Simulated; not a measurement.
Molecular dynamics, with input and output: ZnH2O2 (part 3 of 3)

Continued. System: ZnH2O2 (P-3m1, 20 atoms in the cell). Method: DFT, PBE, plane waves, PAW; cutoff 420 eV, 6×6×2 k-mesh, Fermi–Dirac smearing of 0.026 eV. The structure derives from a Materials Project entry. The run did not end well. The geometry comes from this level: r2scan-rvv10. It belongs to a series of runs on one base structure; here: nve at 300 K.

Geometry of the input (Å; fractional positions):
```
2.7488  -1.5872  0.0394
5.4976  3.1745  0.0787
-0.1293  0.0000  9.0478
Zn 1.0721  -0.0360  0.0000
H  0.7387  0.2973  0.2207
H  0.4054  0.1306  0.2793
O  0.7387  0.2973  0.1141
O  0.4054  0.1306  0.3859
Zn 1.0721  -0.0360  0.5000
H  0.7387  0.2973  0.7207
H  0.4054  0.1306  0.7793
O  0.7387  0.2973  0.6141
O  0.4054  0.1306  0.8859
Zn 1.0721  0.4640  0.0000
H  0.7387  0.7973  0.2207
H  0.4054  0.6306  0.2793
O  0.7387  0.7973  0.1141
O  0.4054  0.6306  0.3859
Zn 1.0721  0.4640  0.5000
H  0.7387  0.7973  0.7207
H  0.4054  0.6306  0.7793
O  0.7387  0.7973  0.6141
O  0.4054  0.6306  0.8859
```

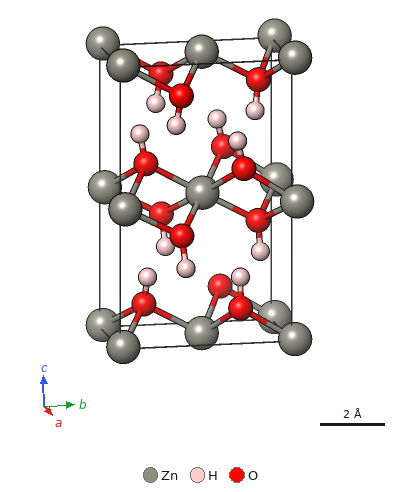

**Figure 1.** The geometry at step 22 of the log (ball-and-stick view of the reduced cell, seen slightly off an axis).

Trajectory as extended XYZ, continued
```
20
Lattice="2.7488 -1.5872 0.0394 5.4976 3.1745 0.0787 -0.1293 0.0000 9.0478" Properties=species:S:1:pos:R:3:forces:R:3 step=16 time_fs=16.0 energy=-17944.53034 temperature=110.0
Zn    2.8007   -1.7913    0.0587   -0.3176  -0.3454   0.0008
H     3.5697   -0.3249    2.1396    0.3456   0.2101  -1.7955
H     1.8089   -0.2155    2.6345   -0.0262  -0.0503  -1.6475
O     3.6672   -0.2651    1.1312   -0.2811   0.1963   1.8675
O     1.7765   -0.2154    3.5765   -0.0592   0.0980   0.6100
Zn    2.6611   -1.7834    4.5211   -0.1818  -0.7002   0.4741
H     3.5907   -0.0323    6.5648   -0.1856  -0.3566  -0.5549
H     1.6773   -0.0460    7.1120    0.1389  -0.3324   0.7316
O     3.5278   -0.3231    5.6227    0.5998   0.8441   0.9402
O     1.7438   -0.2597    8.0796   -0.0476   0.6509  -1.2305
Zn    5.4797   -0.2310    0.0791    0.2637   0.2821   0.0445
H     6.1571    1.4269    2.0489    0.0335  -0.0220   0.1093
H     4.3161    1.4233    2.7036   -0.6436   0.1658  -3.2843
O     6.3825    1.3828    1.1059    0.0102  -0.2784   0.4140
O     4.5744    1.3549    3.5790    0.6209  -0.2640   2.6185
Zn    5.4267   -0.2619    4.5876    0.1122   0.2112   0.5541
H     6.4596    1.4385    6.5656   -0.1437  -0.0983   0.0039
H     4.6064    1.5215    7.1044   -0.2626  -0.3110   1.4288
O     6.3267    1.3049    5.6109   -0.0762   0.1927   0.3692
O     4.4691    1.4072    8.0978    0.1004  -0.0927  -1.6539
20
Lattice="2.7488 -1.5872 0.0394 5.4976 3.1745 0.0787 -0.1293 0.0000 9.0478" Properties=species:S:1:pos:R:3:forces:R:3 step=17 time_fs=17.0 energy=-17944.62041 temperature=142.3
Zn    2.8037   -1.7900    0.0599   -0.3372  -0.3570  -0.0234
H     3.5937   -0.3262    2.1217    0.1823   0.1757  -0.8694
H     1.7874   -0.2142    2.6265    0.0119  -0.0695  -1.2076
O     3.6671   -0.2662    1.1363   -0.1399   0.2488   0.9212
O     1.7767   -0.2142    3.5766   -0.0730   0.1038   0.1820
Zn    2.6594   -1.7820    4.5189   -0.1772  -0.7161   0.4816
H     3.5773   -0.0343    6.5589   -0.1369  -0.2524  -0.2030
H     1.6835   -0.0496    7.1232    0.0933  -0.2202   0.2272
O     3.5266   -0.3262    5.6259    0.5619   0.7448   0.5672
O     1.7452   -0.2594    8.0792    0.0038   0.5399  -0.7054
Zn    5.4789   -0.2309    0.0791    0.2655   0.3054   0.0337
H     6.1400    1.4412    2.0378   -0.0249  -0.0420   0.4942
H     4.3250    1.4151    2.6953   -0.5715   0.1466  -2.9732
O     6.3816    1.3828    1.1076    0.0871  -0.2835   0.0411
O     4.5757    1.3549    3.5783    0.5161  -0.2421   2.3230
Zn    5.4264   -0.2638    4.5871    0.1262   0.2338   0.5449
H     6.4576    1.4390    6.5614   -0.1199  -0.0908   0.1406
H     4.6102    1.5214    7.1214   -0.1965  -0.2432   0.7672
O     6.3259    1.3022    5.6105   -0.0920   0.1814   0.2205
O     4.4690    1.4093    8.0966    0.0210  -0.1633  -0.9625
20
Lattice="2.7488 -1.5872 0.0394 5.4976 3.1745 0.0787 -0.1293 0.0000 9.0478" Properties=species:S:1:pos:R:3:forces:R:3 step=18 time_fs=18.0 energy=-17944.70868 temperature=173.1
Zn    2.8066   -1.7889    0.0611   -0.3561  -0.3644  -0.0600
H     3.6193   -0.3258    2.0955    0.0287   0.0966   0.6811
H     1.7661   -0.2136    2.6069    0.0718  -0.0879  -0.1861
O     3.6670   -0.2671    1.1420   -0.0052   0.3421  -0.6444
O     1.7770   -0.2130    3.5769   -0.1115   0.1067  -0.8131
Zn    2.6578   -1.7807    4.5168   -0.1703  -0.7241   0.4786
H     3.5625   -0.0388    6.5510   -0.0880  -0.0963   0.2991
H     1.6906   -0.0552    7.1365    0.0392  -0.0678  -0.4709
O     3.5257   -0.3288    5.6294    0.5199   0.5870   0.0459
O     1.7466   -0.2588    8.0784    0.0632   0.3869   0.0259
Zn    5.4780   -0.2308    0.0791    0.2650   0.3282   0.0070
H     6.1227    1.4551    2.0315   -0.0388  -0.0622   0.6573
H     4.3285    1.4084    2.6586   -0.0559   0.0375  -0.9572
O     6.3808    1.3827    1.1093    0.1188  -0.2876  -0.1030
O     4.5775    1.3547    3.5791   -0.0373  -0.1281   0.3282
Zn    5.4261   -0.2657    4.5868    0.1472   0.2533   0.5162
H     6.4546    1.4387    6.5586   -0.1015  -0.0879   0.2313
H     4.6121    1.5189    7.1457   -0.0534  -0.1215  -0.3676
O     6.3249    1.2997    5.6102   -0.1008   0.1741   0.1202
O     4.4689    1.4113    8.0947   -0.1350  -0.2844   0.2111
20
Lattice="2.7488 -1.5872 0.0394 5.4976 3.1745 0.0787 -0.1293 0.0000 9.0478" Properties=species:S:1:pos:R:3:forces:R:3 step=20 time_fs=20.0 energy=-17944.53034 temperature=109.8
Zn    2.8123   -1.7867    0.0635   -0.3885  -0.3753  -0.1241
H     3.6708   -0.3231    2.0769   -0.0380   0.0139   2.3872
H     1.7263   -0.2151    2.5716    0.2636  -0.1166   1.2926
O     3.6667   -0.2683    1.1513    0.0319   0.4480  -2.3842
O     1.7773   -0.2105    3.5754   -0.2683   0.0995  -2.2264
Zn    2.6544   -1.7784    4.5127   -0.1574  -0.7323   0.4751
H     3.5307   -0.0492    6.5479   -0.0359   0.0777   0.8347
H     1.7055   -0.0674    7.1443   -0.0208   0.0704  -1.0877
O     3.5250   -0.3332    5.6363    0.4771   0.3977  -0.5387
O     1.7496   -0.2568    8.0771    0.1244   0.2390   0.7082
Zn    5.4765   -0.2303    0.0792    0.2603   0.3654  -0.0392
H     6.0876    1.4807    2.0362    0.1728  -0.1738   0.1387
H     4.3381    1.3954    2.5763    0.5747  -0.0337   2.1113
O     6.3793    1.3818    1.1127   -0.0543  -0.2209   0.4448
O     4.5805    1.3543    3.5799   -0.7452  -0.0380  -2.6921
Zn    5.4256   -0.2694    4.5863    0.1890   0.2934   0.4583
H     6.4456    1.4355    6.5598   -0.0936  -0.1138   0.1671
H     4.6158    1.5116    7.1727    0.1638   0.0363  -1.9373
O     6.3229    1.2948    5.6098   -0.0860   0.1943   0.1672
O     4.4683    1.4146    8.0922   -0.3696  -0.4314   1.8444
20
Lattice="2.7488 -1.5872 0.0394 5.4976 3.1745 0.0787 -0.1293 0.0000 9.0478" Properties=species:S:1:pos:R:3:forces:R:3 step=21 time_fs=21.0 energy=-17944.56717 temperature=121.6
Zn    2.8150   -1.7856    0.0646   -0.4014  -0.3826  -0.1373
H     3.6959   -0.3215    2.1008   -0.0606   0.0927   1.1218
H     1.7098   -0.2175    2.5700    0.3357  -0.1281   1.2756
O     3.6666   -0.2685    1.1539    0.0420   0.3794  -1.1441
O     1.7772   -0.2091    3.5728   -0.3263   0.0924  -2.1821
Zn    2.6526   -1.7774    4.5108   -0.1536  -0.7353   0.4879
H     3.5142   -0.0535    6.5579   -0.0154  -0.0074   0.5433
H     1.7127   -0.0726    7.1329   -0.0211  -0.0131  -0.5980
O     3.5250   -0.3350    5.6393    0.4622   0.4720  -0.2855
O     1.7512   -0.2557    8.0771    0.1173   0.3118   0.2374
Zn    5.4758   -0.2300    0.0792    0.2567   0.3781  -0.0393
H     6.0718    1.4913    2.0424    0.3282  -0.2490  -0.2494
H     4.3502    1.3885    2.5602    0.5617  -0.0024   2.4300
O     6.3785    1.3812    1.1147   -0.1875  -0.1579   0.8288
O     4.5814    1.3540    3.5783   -0.7681  -0.0602  -2.9851
Zn    5.4254   -0.2712    4.5862    0.2044   0.3135   0.4526
H     6.4398    1.4323    6.5631   -0.0958  -0.1368   0.0527
H     4.6198    1.5083    7.1603    0.0463  -0.0396  -1.2314
O     6.3218    1.2926    5.6098   -0.0711   0.2171   0.2701
O     4.4677    1.4159    8.0924   -0.2537  -0.3445   1.1521
20
Lattice="2.7488 -1.5872 0.0394 5.4976 3.1745 0.0787 -0.1293 0.0000 9.0478" Properties=species:S:1:pos:R:3:forces:R:3 step=22 time_fs=22.0 energy=-17944.63656 temperature=147.4
Zn    2.8177   -1.7847    0.0658   -0.4125  -0.3907  -0.1361
H     3.7205   -0.3190    2.1355   -0.1580   0.1777  -0.5149
H     1.6964   -0.2211    2.5806    0.3565  -0.1397   0.7323
O     3.6665   -0.2685    1.1558    0.1285   0.2995   0.4571
O     1.7769   -0.2076    3.5688   -0.3362   0.0879  -1.6129
Zn    2.6509   -1.7766    4.5089   -0.1499  -0.7349   0.5110
H     3.4975   -0.0578    6.5730    0.0238  -0.1552   0.0313
H     1.7197   -0.0779    7.1158   -0.0236  -0.1266   0.1241
O     3.5253   -0.3365    5.6421    0.4292   0.6077   0.1773
O     1.7528   -0.2543    8.0773    0.1079   0.4106  -0.4738
Zn    5.4752   -0.2297    0.0792    0.2531   0.3877  -0.0218
H     6.0592    1.4995    2.0461    0.4408  -0.3050  -0.4902
H     4.3677    1.3815    2.5673    0.3987   0.0425   2.0367
O     6.3776    1.3805    1.1172   -0.2757  -0.1024   1.0461
O     4.5819    1.3537    3.5748   -0.6382  -0.1001  -2.5609
Zn    5.4253   -0.2729    4.5861    0.2148   0.3305   0.4639
H     6.4330    1.4278    6.5669   -0.0932  -0.1569  -0.0532
H     4.6242    1.5046    7.1361   -0.1562  -0.1516  -0.0001
O     6.3207    1.2905    5.6099   -0.0606   0.2374   0.3592
O     4.4670    1.4170    8.0934   -0.0490  -0.2184  -0.0751
20
Lattice="2.7488 -1.5872 0.0394 5.4976 3.1745 0.0787 -0.1293 0.0000 9.0478" Properties=species:S:1:pos:R:3:forces:R:3 step=24 time_fs=24.0 energy=-17944.57569 temperature=124.5
Zn    2.8229   -1.7829    0.0680   -0.4347  -0.4063  -0.1101
H     3.7640   -0.3085    2.1792   -0.3687   0.2124  -2.0747
H     1.6796   -0.2324    2.6137    0.2408  -0.1769  -1.2294
O     3.6666   -0.2679    1.1610    0.3214   0.2482   1.9197
O     1.7757   -0.2046    3.5586   -0.2109   0.1056   0.4252
Zn    2.6473   -1.7752    4.5055   -0.1374  -0.7199   0.5619
H     3.4655   -0.0721    6.5997    0.1361  -0.3406  -0.6929
H     1.7330   -0.0928    7.0907   -0.0644  -0.2169   0.9758
O     3.5267   -0.3384    5.6483    0.3225   0.7654   0.7783
O     1.7563   -0.2508    8.0764    0.1215   0.4630  -1.2950
Zn    5.4740   -0.2288    0.0793    0.2529   0.4056   0.0331
H     6.0470    1.5071    2.0395    0.4008  -0.2985  -0.2258
H     4.4113    1.3692    2.6285   -0.3028   0.1406  -1.1328
O     6.3753    1.3789    1.1240   -0.1899  -0.0818   0.6884
O     4.5818    1.3528    3.5640    0.0141  -0.1957   0.6952
Zn    5.4250   -0.2762    4.5862    0.2242   0.3536   0.4982
H     6.4169    1.4143    6.5725   -0.0665  -0.1689  -0.1104
H     4.6269    1.4921    7.0975   -0.4045  -0.2430   1.5269
O     6.3183    1.2867    5.6108   -0.0630   0.2461   0.3597
O     4.4655    1.4189    8.0945    0.2085  -0.0921  -1.5912
20
Lattice="2.7488 -1.5872 0.0394 5.4976 3.1745 0.0787 -0.1293 0.0000 9.0478" Properties=species:S:1:pos:R:3:forces:R:3 step=25 time_fs=25.0 energy=-17944.52732 temperature=108.2
Zn    2.8254   -1.7821    0.0691   -0.4471  -0.4129  -0.1040
H     3.7808   -0.3002    2.1733   -0.3904   0.1701  -1.7963
H     1.6750   -0.2406    2.6174    0.2026  -0.1851  -1.6626
O     3.6670   -0.2674    1.1653    0.3356   0.2692   1.5957
O     1.7749   -0.2030    3.5536   -0.1732   0.1104   0.9167
Zn    2.6454   -1.7747    4.5039   -0.1269  -0.7058   0.5732
H     3.4511   -0.0839    6.6044    0.1740  -0.3146  -0.6602
H     1.7388   -0.1033    7.0909   -0.0943  -0.1719   0.8434
O     3.5277   -0.3387    5.6520    0.2797   0.7229   0.6816
O     1.7581   -0.2486    8.0748    0.1387   0.3962  -1.1271
Zn    5.4734   -0.2283    0.0793    0.2579   0.4150   0.0449
H     6.0469    1.5064    2.0317    0.2496  -0.2402   0.2428
H     4.4306    1.3649    2.6524   -0.6258   0.1709  -3.0156
O     6.3740    1.3780    1.1281   -0.0212  -0.1219   0.1711
O     4.5817    1.3523    3.5586    0.3207  -0.2239   2.6286
Zn    5.4250   -0.2778    4.5863    0.2288   0.3619   0.4971
H     6.4079    1.4050    6.5736   -0.0471  -0.1593  -0.0576
H     4.6229    1.4825    7.0978   -0.3918  -0.2135   1.4589
O     6.3171    1.2850    5.6116   -0.0714   0.2340   0.2714
O     4.4649    1.4197    8.0938    0.2018  -0.1014  -1.5021
20
Lattice="2.7488 -1.5872 0.0394 5.4976 3.1745 0.0787 -0.1293 0.0000 9.0478" Properties=species:S:1:pos:R:3:forces:R:3 step=26 time_fs=26.0 energy=-17944.60613 temperature=137.0
Zn    2.8278   -1.7814    0.0701   -0.4587  -0.4172  -0.1111
H     3.7940   -0.2903    2.1502   -0.3098   0.1054  -0.7811
H     1.6723   -0.2504    2.6052    0.2517  -0.1497  -1.1844
O     3.6675   -0.2667    1.1705    0.2474   0.3051   0.5458
O     1.7740   -0.2013    3.5491   -0.2251   0.0743   0.5096
Zn    2.6436   -1.7742    4.5023   -0.1126  -0.6861   0.5685
H     3.4384   -0.0987    6.6026    0.1794  -0.2171  -0.3500
H     1.7437   -0.1155    7.0992   -0.1231  -0.0848   0.3431
O     3.5289   -0.3385    5.6562    0.2633   0.6063   0.3132
O     1.7601   -0.2462    8.0726    0.1554   0.2867  -0.5741
Zn    5.4729   -0.2277    0.0793    0.2647   0.4222   0.0353
H     6.0493    1.5035    2.0262    0.0891  -0.1777   0.7285
H     4.4440    1.3622    2.6474   -0.6198   0.1725  -3.0557
O     6.3726    1.3771    1.1324    0.1556  -0.1666  -0.3536
O     4.5817    1.3515    3.5548    0.2979  -0.2202   2.7197
Zn    5.4250   -0.2793    4.5865    0.2360   0.3676   0.4756
H     6.3983    1.3943    6.5743   -0.0289  -0.1437   0.0204
H     4.6151    1.4709    7.1120   -0.2904  -0.1540   0.8182
O     6.3158    1.2835    5.6126   -0.0794   0.2170   0.1599
O     4.4644    1.4205    8.0922    0.1074  -0.1398  -0.8279
20
Lattice="2.7488 -1.5872 0.0394 5.4976 3.1745 0.0787 -0.1293 0.0000 9.0478" Properties=species:S:1:pos:R:3:forces:R:3 step=28 time_fs=28.0 energy=-17944.63705 temperature=149.1
Zn    2.8325   -1.7802    0.0722   -0.4751  -0.4217  -0.1384
H     3.8132   -0.2680    2.0972    0.1111   0.0044   2.3560
H     1.6751   -0.2737    2.5565    0.4267   0.0339   0.7582
O     3.6689   -0.2648    1.1809   -0.1901   0.3353  -2.6385
O     1.7718   -0.1979    3.5405   -0.4088  -0.1085  -1.2739
Zn    2.6399   -1.7736    4.4995   -0.0782  -0.6333   0.5300
H     3.4179   -0.1333    6.5939    0.1071   0.0310   0.6194
H     1.7498   -0.1413    7.1188   -0.1675   0.0805  -0.9780
O     3.5317   -0.3371    5.6648    0.3015   0.3142  -0.7562
O     1.7642   -0.2409    8.0675    0.1748   0.0749   0.8703
Zn    5.4720   -0.2263    0.0794    0.2772   0.4248  -0.0126
H     6.0559    1.4928    2.0384    0.0922  -0.1752   0.7765
H     4.4554    1.3616    2.5675   -0.1197   0.1464   0.8343
O     6.3702    1.3749    1.1400    0.1874  -0.1334  -0.4605
O     4.5822    1.3497    3.5510   -0.2371  -0.1690  -1.0789
Zn    5.4250   -0.2822    4.5872    0.2537   0.3686   0.4014
H     6.3786    1.3689    6.5768   -0.0051  -0.1139   0.1264
H     4.5927    1.4437    7.1531    0.0401  -0.0507  -1.4831
O     6.3131    1.2808    5.6147   -0.0860   0.1919  -0.0001
O     4.4636    1.4218    8.0882   -0.2041  -0.2001   1.5477
20
Lattice="2.7488 -1.5872 0.0394 5.4976 3.1745 0.0787 -0.1293 0.0000 9.0478" Properties=species:S:1:pos:R:3:forces:R:3 step=29 time_fs=29.0 energy=-17944.56824 temperature=124.9
Zn    2.8347   -1.7796    0.0733   -0.4814  -0.4271  -0.1380
H     3.8234   -0.2566    2.0974    0.1427  -0.0116   2.4713
H     1.6823   -0.2853    2.5385    0.4469   0.1152   1.2528
O     3.6695   -0.2635    1.1842   -0.2303   0.3178  -2.7756
O     1.7703   -0.1963    3.5353   -0.4333  -0.1897  -1.6952
Zn    2.6380   -1.7735    4.4983   -0.0633  -0.6068   0.5150
H     3.4094   -0.1507    6.5962    0.0891   0.0694   0.8052
H     1.7505   -0.1534    7.1174   -0.1813   0.0872  -1.0789
O     3.5334   -0.3361    5.6685    0.3015   0.2529  -0.9916
O     1.7665   -0.2382    8.0656    0.1722   0.0424   1.0173
Zn    5.4717   -0.2256    0.0794    0.2806   0.4221  -0.0210
H     6.0602    1.4850    2.0565    0.2550  -0.2284   0.2772
H     4.4583    1.3634    2.5298    0.0021   0.1388   2.0559
O     6.3692    1.3737    1.1434    0.0388  -0.0588   0.0087
O     4.5823    1.3487    3.5487   -0.3674  -0.1441  -2.2680
Zn    5.4251   -0.2835    4.5876    0.2607   0.3644   0.3759
H     6.3686    1.3545    6.5797    0.0022  -0.1041   0.1120
H     4.5814    1.4293    7.1580    0.0892  -0.0531  -1.9115
O     6.3117    1.2797    5.6158   -0.0850   0.1886  -0.0097
O     4.4631    1.4223    8.0872   -0.2389  -0.1750   1.9982
```

What the run reported

- outcome: stopped at the time limit
- mean temperature over the second half: 136 K
- trajectory: 29 steps, 29 fs
- ensemble: nve
- temperature in the input: 300 K
- time step: 1.0 fs
- space group of the start (tolerance 0.01 Å): P-3m1 (164)
- hardware: 4 threads of Arm Neoverse N1, 98 GiB of memory available, shared host
- wall time: 7.6 min (CPU time 30 min)
- peak memory: 0.86 GiB

The run was cut off by its time limit, so the output is incomplete.
